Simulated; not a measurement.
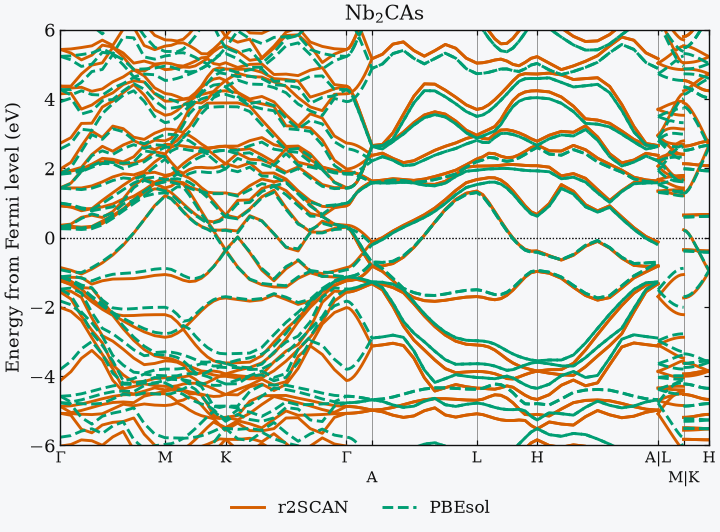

Band structures of Nb₂CAs, space group P6_3/mmc (No. 194), 8 atoms in the cell (a = 3.357 Å, c = 11.932 Å (hexagonal axes)), by two methods on the same cell. Each is counted from its own Fermi level.

> What changes from one method to the other?

Both give a metal. Levels within 1 eV of the Fermi level in either run differ by 0.05 eV on average and by 0.18 eV at most (between L and M). Filled levels 1 to 5 eV under it lie 0.23 eV deeper on average in r2SCAN than in PBEsol.

Settings. r2SCAN: built-in PAW, no spin polarisation, no spin-orbit coupling, 9×9×3 k mesh, 500 eV cutoff, Fermi-Dirac smearing of 0.05 eV. PBEsol: built-in PAW, no spin polarisation, no spin-orbit coupling, 9×9×3 k mesh, 420 eV cutoff, Fermi-Dirac smearing of 0.05 eV.

The cell is at −8 GPa in PBEsol and −3 GPa in r2SCAN. Spin-orbit coupling is left out, which matters for As. The PAW data sets were made with another functional. The cell comes from a database of computed structures, and whether it is the stable form of this composition wasn't checked.

Wall times with 8 atoms in the input: PBEsol band structure, 11 s on 4 threads of Arm Neoverse V2; r2SCAN band structure, 30 s on 4 threads of Intel Xeon at 2.5 GHz (Skylake/Cascade Lake). This isn't a like-for-like benchmark. The hosts were shared, so the times are rough. The program was a development build.
